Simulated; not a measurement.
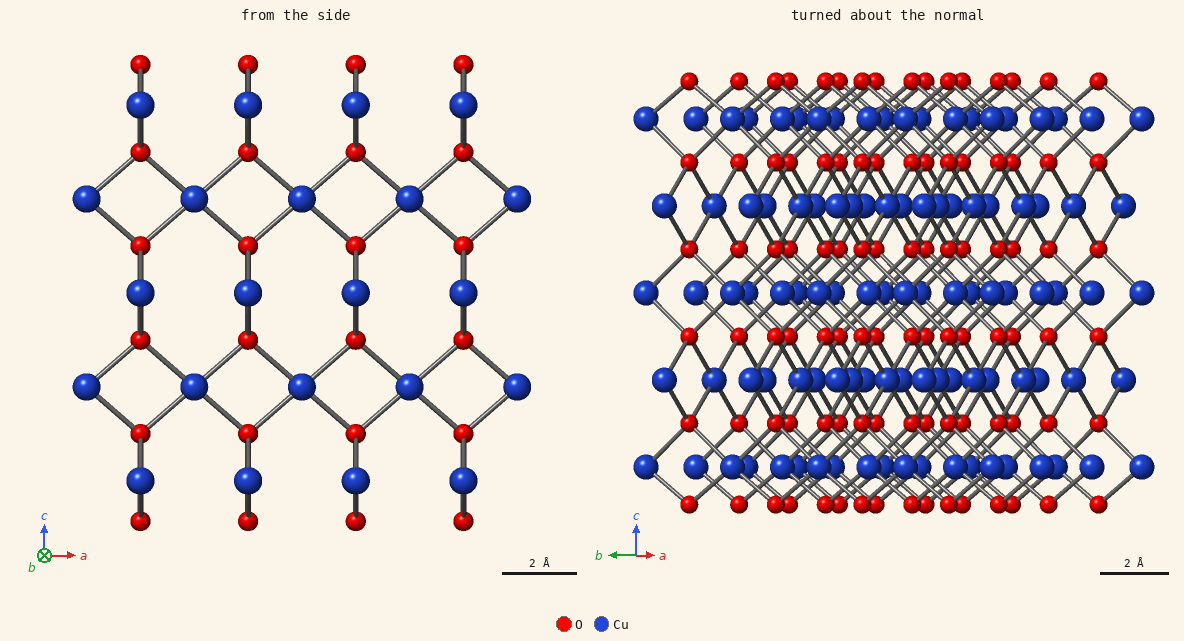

A ball-and-stick picture of a periodic slab, seen from the side and turned about the normal. The surface normal points up in side views; the vacuum is left out. 4×4 cells are drawn in the plane, with atoms at the edges repeated.

The cell holds 5 Cu, 6 O. The slab was cut from bulk CuO (Cccm).

With which atoms do the two faces end?

The top face ends in O, the bottom face in O. The two faces are alike.

What is its extent along the surface normal?

About 13 Å from the lowest to the highest atom.

Name the atomic layers in order from the top face down.

Eleven planes: O / Cu / O / Cu / O / Cu / O / Cu / O / Cu / O.

On which plane does the slab lie?

(0 0 1).

It derives from a structure based on an entry of the Materials Project, from which, or from its relaxed cell, a slab was cut. The atoms were relaxed in a fixed cell with DFT PBE, scalar-relativistic, plane waves, PAW.

The PBE relaxation behind this (11 atoms in its input) took 8.3 min of wall time on 2 threads of Arm Neoverse V1, with a peak memory of 1.2 GiB. The host was shared, so the time is rough. The program was a development build.
